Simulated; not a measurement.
**Single-point calculation of FeCo3 (part 1 of 2)**

- system: FeCo3 (Pm-3m, 8 atoms in the cell)
- method: DFT PBEsol, scalar-relativistic, plane waves, PAW, spin-polarised

The structure derives from a Materials Project entry. It belongs to a series of runs on one base structure; here: antiferromagnetic, doubled cell, propagation vector (0, 1/2, 1/2). Figures and captions count atoms from 1; the log counts them from 0 in places.

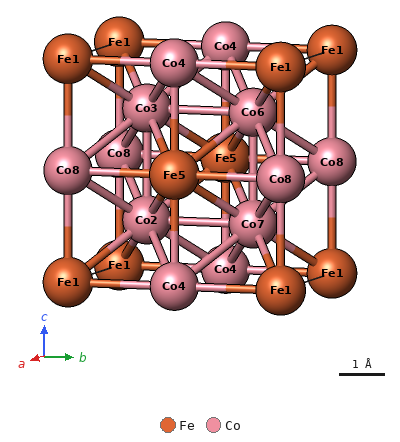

**Figure 1.** The structure (ball-and-stick view of the reduced cell, seen slightly off an axis; atoms are numbered from 1 in the order of the input). An atom can appear more than once, as a periodic image.

Results in brief

```json
{"quantity": "outcome", "value": "converged"}
{"quantity": "space group (tolerance 0.01 Å)", "value": "Pm-3m (221)"}
{"quantity": "electrons treated", "value": "134"}
{"quantity": "free energy", "value": "−39454.4341 eV"}
{"quantity": "Fermi energy", "value": "18.319 eV"}
{"quantity": "gap on the k-point mesh", "value": "none (metallic)"}
{"quantity": "net moment of the cell", "value": "0.00 μB"}
{"quantity": "integrated absolute moment", "value": "9.60 μB"}
{"quantity": "pressure", "value": "−17.09 GPa"}
{"quantity": "largest force (length of the vector)", "value": "0.158 eV/Å"}
{"quantity": "hardware", "value": "1 thread of Arm Neoverse V1, 24 GiB of memory available, shared host"}
{"quantity": "wall time", "value": "7.7 min"}
{"quantity": "peak memory", "value": "1.5 GiB"}
```

Notes

The cell is under a tension of 17.1 GPa at this level, so it is not at its volume of zero pressure.

Input
```yaml
crystal:
  lattice:
    - [3.53570262, 0.0, 0.0]
    - [0.0, 3.53570262, 3.53570262]
    - [0.0, 0.0, 7.07140524]
  atoms:
    - { symbol: Fe, position: [0.0, 0.0, 0.0], spin: 4.0 }
    - { symbol: Co, position: [0.5, 0.5, 0.75], spin: 3.0 }
    - { symbol: Co, position: [0.5, 0.0, 0.25], spin: 3.0 }
    - { symbol: Co, position: [0.0, 0.5, 0.0], spin: 3.0 }
    - { symbol: Fe, position: [0.0, 0.0, 0.5], spin: -4.0 }
    - { symbol: Co, position: [0.5, 0.5, 0.25], spin: -3.0 }
    - { symbol: Co, position: [0.5, 0.0, 0.75], spin: -3.0 }
    - { symbol: Co, position: [0.0, 0.5, 0.5], spin: -3.0 }
basis:
  ecutwfc: 420
kpoints:
  mp_grid: { grid: [12, 12, 6] }
hamiltonian:
  xc: pbesol
scf:
  occupations: { method: gaussian, width: 0.1 }
  lower_state_search: "off"
output:
  forces: true
  stress: true
  eigenvalues: true
  populations: true
magnetization:
  spin_polarized: true
```

Run as:
```bash
dft run input.yaml --threads 1 --pin off --max-ram 2560MiB --backend cpu --events-out ev --progress --plain --runs-dir out
```

Output
```
Engine: dft, aarch64-unknown-linux-gnu
Pseudopotentials: kind: paw
Pseudopotential: Fe, paw, valence charge 16, recommended cutoff 420 eV (normal), Fe.paw
Pseudopotential: Co, paw, valence charge 17, recommended cutoff 420 eV (normal), Co.paw
Functional definition: PBEsol
  exchange = pbesol_x
  correlation = pbesol_c
Crystal: 8 atoms, lattice volume = 88.401 Å³
Basis set: ecut = 420 eV, 1719 PW (Γ), exchange–correlation on 48×72×96 points (8 copies of the dense FFT grid, shifted against one another)
Bands: 96, of which v1, the nominal top of the filled ones, is band 67 counted from 1 (66 counted from 0)
Symmetry: 4 space group operations
Space group: Pmm2 (ITA 25), of the structure as read, at distance tolerance 4.5e-5 Å
Magnetic group: BNS 25.64 (UNI 162), of the structure as read, at distance tolerance 4.5e-5 Å
k-points: 175 of 864 (time reversal used)
Non-local potential: Fe, projectors of the file, l = 0: 3, l = 1: 2, l = 2: 3, l = 3: 1
Non-local potential: Co, projectors of the file, l = 0: 3, l = 1: 2, l = 2: 3, l = 3: 1
PAW form: soft (Blöchl's): semilocal exchange-correlation on the pseudo side does not see the compensation charge
PAW frozen core: Fe, regenerated for the run's functional, and the local potential with it (the file was generated under x = pbe(κ = 0.804, μ = 0.2195149727645171), c = pbe(β = 0.06672455060314922))
PAW frozen core: Co, regenerated for the run's functional, and the local potential with it (the file was generated under x = pbe(κ = 0.804, μ = 0.2195149727645171), c = pbe(β = 0.06672455060314922))
PAW one-centre angular grid: Fe, 590 points (default); XC on 64 Gauss nodes
PAW one-centre angular grid: Co, 590 points (default); XC on 64 Gauss nodes
Initial density: superposition of atomic densities (chi_scale 0.1, normalization cell)
Starting moments: Σ|m| = 26 μB on 8 of 8 sites
Starting magnetic order: antiferromagnet; a translation exchanges its spin sublattices: spin-degenerate at every k-point
Initial wavefunctions: pseudopotential atomic-orbital guess
Functional: x = pbesol(κ = 0.804, μ = 0.12345679012345678), c = pbesol(β = 0.046)
SCF iter   1: F=—  HF=-39452.213441 eV  |F-HF|=—  |Δ(HF+E_count)|=         —  Δρ=1.33e-1 (↑1.33e-1 ↓1.33e-1)  dr2=4.85e0  dr2_m=1.28e1  M=0.000 μB ∫|m|=16.886 μB  β_m=0.30  ethr=3.10e-3  ⟨swp⟩=4.4  Hψ=53458  notcnv=0  defer=1260
Mixer restart at iter 1: flushing history
preconditioner: auto → Kerker (q_TF=auto, 2.924 Å⁻¹)  [metal: Δε(μ)=0.001 eV  Ē_g=10.546 eV  σ=0.100 eV  W_gap=0.01  n_scr=38 (ndim 8)  ℏωp=33.0 eV  f_vac=0.000  D(μ)=10.51/eV (n_scr^D=160)]
spin=Collinear: Kerker preconditioning applied to the charge; magnetization (m = ρ↑ − ρ↓) channel mixes plain (no charge-response kernel on spin).
spin-set hold released at iteration 1 (the charge has settled, or the pull on large starting moments outlasts its swing): the magnetisation degrees of freedom join the quasi-Newton model from the next iteration; the mixer history was flushed
SCF iter   2: F=—  HF=-39452.670533 eV  |F-HF|=—  |Δ(HF+E_count)|=   4.57e-1  Δρ=9.71e-2 (↑9.71e-2 ↓9.71e-2)  dr2=1.90e0  dr2_m=7.00e0  M=0.000 μB ∫|m|=16.320 μB  β_m=0.57  ethr=3.10e-3  ⟨swp⟩=2.0  Hψ=21068  notcnv=0  defer=3311
SCF iter   3: F=—  HF=-39455.855426 eV  |F-HF|=—  |Δ(HF+E_count)|=    3.18e0  Δρ=1.61e-1 (↑1.61e-1 ↓1.61e-1)  dr2=4.90e1  dr2_m=8.86e0  M=0.000 μB ∫|m|=13.874 μB  β_m=0.37  ethr=1.42e-3  ⟨swp⟩=3.2  Hψ=25629  notcnv=0  defer=3298  recentre
SCF iter   4: F=—  HF=-39454.654084 eV  |F-HF|=—  |Δ(HF+E_count)|=    1.20e0  Δρ=9.54e-2 (↑9.54e-2 ↓9.54e-2)  dr2=1.46e1  dr2_m=3.02e0  M=0.000 μB ∫|m|=14.124 μB  β_m=0.42  ethr=1.42e-3  ⟨swp⟩=3.0  Hψ=34836  notcnv=0  defer=3305
SCF iter   5: F=—  HF=-39455.456433 eV  |F-HF|=—  |Δ(HF+E_count)|=   8.02e-1  Δρ=1.15e-1 (↑1.15e-1 ↓1.15e-1)  dr2=3.37e1  dr2_m=1.68e0  M=0.000 μB ∫|m|=11.699 μB  β_m=0.28  ethr=1.42e-3  ⟨swp⟩=3.5  Hψ=26933  notcnv=0  defer=3304
SCF iter   6: F=—  HF=-39454.419264 eV  |F-HF|=—  |Δ(HF+E_count)|=    1.04e0  Δρ=2.21e-2 (↑2.21e-2 ↓2.21e-2)  dr2=8.08e-1  dr2_m=1.66e-1  M=0.000 μB ∫|m|=11.217 μB  β_m=0.51  ethr=1.42e-3  ⟨swp⟩=2.1  Hψ=21115  notcnv=0  defer=3251
SCF iter   7: F=—  HF=-39454.411018 eV  |F-HF|=—  |Δ(HF+E_count)|=   8.25e-3  Δρ=1.97e-2 (↑1.97e-2 ↓1.97e-2)  dr2=5.61e-1  dr2_m=1.60e-1  M=0.000 μB ∫|m|=10.979 μB  β_m=0.75  ethr=6.03e-4  ⟨swp⟩=2.0  Hψ=15365  notcnv=0  defer=3251
SCF iter   8: F=—  HF=-39454.415056 eV  |F-HF|=—  |Δ(HF+E_count)|=   4.04e-3  Δρ=8.00e-3 (↑8.00e-3 ↓8.00e-3)  dr2=4.35e-2  dr2_m=3.53e-2  M=0.000 μB ∫|m|=10.829 μB  β_m=0.82  ethr=4.18e-4  ⟨swp⟩=2.1  Hψ=20370  notcnv=0  defer=3251
SCF iter   9: F=—  HF=-39454.420446 eV  |F-HF|=—  |Δ(HF+E_count)|=   5.39e-3  Δρ=5.35e-3 (↑5.35e-3 ↓5.35e-3)  dr2=2.45e-2  dr2_m=1.54e-2  M=0.000 μB ∫|m|=10.573 μB  β_m=0.72  ethr=3.24e-5  ⟨swp⟩=2.0  Hψ=19454  notcnv=0  defer=3249
SCF iter  10: F=—  HF=-39454.428139 eV  |F-HF|=—  |Δ(HF+E_count)|=   7.69e-3  Δρ=5.14e-3 (↑5.14e-3 ↓5.14e-3)  dr2=2.38e-2  dr2_m=1.35e-2  M=0.000 μB ∫|m|=10.166 μB  β_m=0.95  ethr=1.83e-5  ⟨swp⟩=2.0  Hψ=21491  notcnv=0  defer=3242
SCF iter  11: F=—  HF=-39454.433967 eV  |F-HF|=—  |Δ(HF+E_count)|=   5.83e-3  Δρ=7.69e-3 (↑7.69e-3 ↓7.69e-3)  dr2=1.21e-1  dr2_m=1.61e-2  M=0.000 μB ∫|m|=10.075 μB  β_m=0.96  ethr=1.77e-5  ⟨swp⟩=1.2  Hψ=17545  notcnv=0  defer=3224  recentre
SCF iter  12: F=—  HF=-39454.434591 eV  |F-HF|=—  |Δ(HF+E_count)|=   6.23e-4  Δρ=4.82e-3 (↑4.82e-3 ↓4.82e-3)  dr2=6.31e-2  dr2_m=3.62e-3  M=0.000 μB ∫|m|=9.935 μB  β_m=0.92  ethr=1.77e-5  ⟨swp⟩=2.0  Hψ=21290  notcnv=0  defer=3226
SCF iter  13: F=—  HF=-39454.436085 eV  |F-HF|=—  |Δ(HF+E_count)|=   1.49e-3  Δρ=6.16e-3 (↑6.16e-3 ↓6.16e-3)  dr2=8.37e-2  dr2_m=8.59e-3  M=0.000 μB ∫|m|=9.881 μB  β_m=0.96  ethr=1.77e-5  ⟨swp⟩=2.0  Hψ=20994  notcnv=0  defer=3223
SCF iter  14: F=—  HF=-39454.437830 eV  |F-HF|=—  |Δ(HF+E_count)|=   1.75e-3  Δρ=3.61e-3 (↑3.61e-3 ↓3.61e-3)  dr2=2.88e-2  dr2_m=1.04e-3  M=0.000 μB ∫|m|=9.836 μB  β_m=0.77  ethr=1.77e-5  ⟨swp⟩=2.0  Hψ=20867  notcnv=0  defer=3223
SCF iter  15: F=—  HF=-39454.437009 eV  |F-HF|=—  |Δ(HF+E_count)|=   8.21e-4  Δρ=6.55e-3 (↑6.55e-3 ↓6.55e-3)  dr2=9.50e-2  dr2_m=9.08e-3  M=0.000 μB ∫|m|=9.755 μB  β_m=0.28  ethr=1.77e-5  ⟨swp⟩=2.0  Hψ=22656  notcnv=0  defer=3223  recentre
SCF iter  16: F=—  HF=-39454.434891 eV  |F-HF|=—  |Δ(HF+E_count)|=   2.12e-3  Δρ=2.16e-3 (↑2.16e-3 ↓2.16e-3)  dr2=9.71e-3  dr2_m=6.56e-4  M=0.000 μB ∫|m|=9.823 μB  β_m=0.71  ethr=1.77e-5  ⟨swp⟩=2.0  Hψ=21639  notcnv=0  defer=3227
SCF iter  17: F=—  HF=-39454.434187 eV  |F-HF|=—  |Δ(HF+E_count)|=   7.05e-4  Δρ=1.28e-3 (↑1.28e-3 ↓1.28e-3)  dr2=4.28e-3  dr2_m=1.22e-4  M=0.000 μB ∫|m|=9.719 μB  β_m=0.85  ethr=7.25e-6  ⟨swp⟩=2.0  Hψ=20205  notcnv=0  defer=3223
SCF iter  18: F=—  HF=-39454.434101 eV  |F-HF|=—  |Δ(HF+E_count)|=   8.57e-5  Δρ=5.17e-4 (↑5.17e-4 ↓5.17e-4)  dr2=5.83e-4  dr2_m=4.88e-5  M=0.000 μB ∫|m|=9.658 μB  β_m=0.93  ethr=3.19e-6  ⟨swp⟩=1.5  Hψ=15936  notcnv=0  defer=3224
SCF iter  19: F=—  HF=-39454.434115 eV  |F-HF|=—  |Δ(HF+E_count)|=   1.39e-5  Δρ=2.42e-4 (↑2.42e-4 ↓2.42e-4)  dr2=1.36e-4  dr2_m=6.55e-6  M=0.000 μB ∫|m|=9.611 μB  β_m=0.87  ethr=4.35e-7  ⟨swp⟩=2.0  Hψ=18279  notcnv=0  defer=3224
SCF iter  20: F=—  HF=-39454.434110 eV  |F-HF|=—  |Δ(HF+E_count)|=   5.33e-6  Δρ=1.90e-4 (↑1.90e-4 ↓1.90e-4)  dr2=8.29e-5  dr2_m=7.32e-6  M=0.000 μB ∫|m|=9.595 μB  β_m=0.88  ethr=1.01e-7  ⟨swp⟩=1.7  Hψ=15673  notcnv=0  defer=3224
SCF iter  21: F=—  HF=-39454.434111 eV  |F-HF|=—  |Δ(HF+E_count)|=   1.41e-6  Δρ=3.87e-4 (↑3.87e-4 ↓3.87e-4)  dr2=3.74e-4  dr2_m=2.12e-5  M=0.000 μB ∫|m|=9.592 μB  β_m=0.88  ethr=6.19e-8  ⟨swp⟩=1.0  Hψ=13743  notcnv=0  defer=3223
SCF iter  22: F=—  HF=-39454.434112 eV  |F-HF|=—  |Δ(HF+E_count)|=   9.94e-7  Δρ=3.94e-4 (↑3.94e-4 ↓3.94e-4)  dr2=3.79e-4  dr2_m=2.21e-5  M=0.000 μB ∫|m|=9.591 μB  β_m=0.94  ethr=6.19e-8  ⟨swp⟩=1.0  Hψ=13593  notcnv=0  defer=3223
SCF iter  23: F=—  HF=-39454.434102 eV  |F-HF|=—  |Δ(HF+E_count)|=   9.64e-6  Δρ=1.94e-4 (↑1.94e-4 ↓1.94e-4)  dr2=9.45e-5  dr2_m=4.78e-6  M=0.000 μB ∫|m|=9.591 μB  β_m=0.84  ethr=6.19e-8  ⟨swp⟩=1.0  Hψ=13593  notcnv=0  defer=3223
SCF iter  24: F=—  HF=-39454.434099 eV  |F-HF|=—  |Δ(HF+E_count)|=   2.99e-6  Δρ=3.20e-5 (↑3.20e-5 ↓3.20e-5)  dr2=2.54e-6  dr2_m=8.14e-8  M=0.000 μB ∫|m|=9.594 μB  β_m=0.69  ethr=6.19e-8  ⟨swp⟩=1.0  Hψ=13596  notcnv=0  defer=3223
SCF iter  25: F=—  HF=-39454.434099 eV  |F-HF|=—  |Δ(HF+E_count)|=   8.49e-8  Δρ=2.07e-5 (↑2.07e-5 ↓2.07e-5)  dr2=1.07e-6  dr2_m=5.21e-8  M=0.000 μB ∫|m|=9.594 μB  β_m=0.85  ethr=1.89e-9  ⟨swp⟩=1.0  Hψ=13580  notcnv=0  defer=3223
SCF iter  26: F=—  HF=-39454.434099 eV  |F-HF|=—  |Δ(HF+E_count)|=   2.25e-8  Δρ=8.71e-6 (↑8.71e-6 ↓8.71e-6)  dr2=1.95e-7  dr2_m=4.43e-9  M=0.000 μB ∫|m|=9.594 μB  β_m=0.69  ethr=7.96e-10  ⟨swp⟩=1.0  Hψ=13561  notcnv=0  defer=3223
SCF iter  27: F=-39454.434099 eV  HF=-39454.434099 eV  |F-HF|=1.55e-8  |Δ(HF+E_count)|=   1.03e-8  Δρ=2.54e-6 (↑2.54e-6 ↓2.54e-6)  dr2=1.64e-8  dr2_m=1.23e-9  M=0.000 μB ∫|m|=9.594 μB  ethr=7.46e-11  ⟨swp⟩=9.3  Hψ=79315  notcnv=0
SCF 1 converged in 27 iterations: F = -39454.434099 eV  dr2 = 1.64e-8
  greatest PAW one-centre occupation: 1.001 electrons in one spin orbital (limit 2), on the Fe atom at site 4 (counted from 0), in its partial waves of l = 1
```

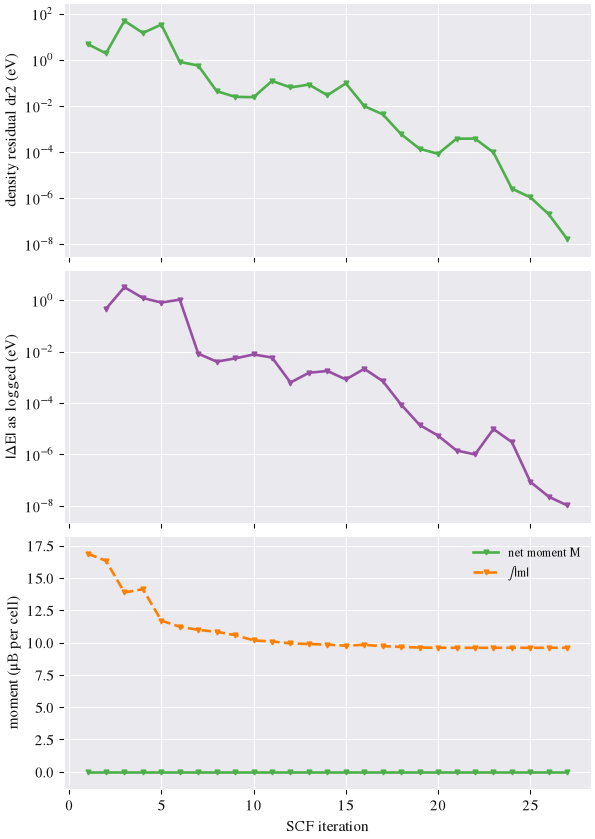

**Figure 2.** Convergence of the self-consistent field: density residual dr2, size of the energy change and magnetic moment against the SCF iteration. The residual falls unevenly and jumps up by a factor of two or more 5 times on the way down. The net moment stays at 0.0 μB per cell.
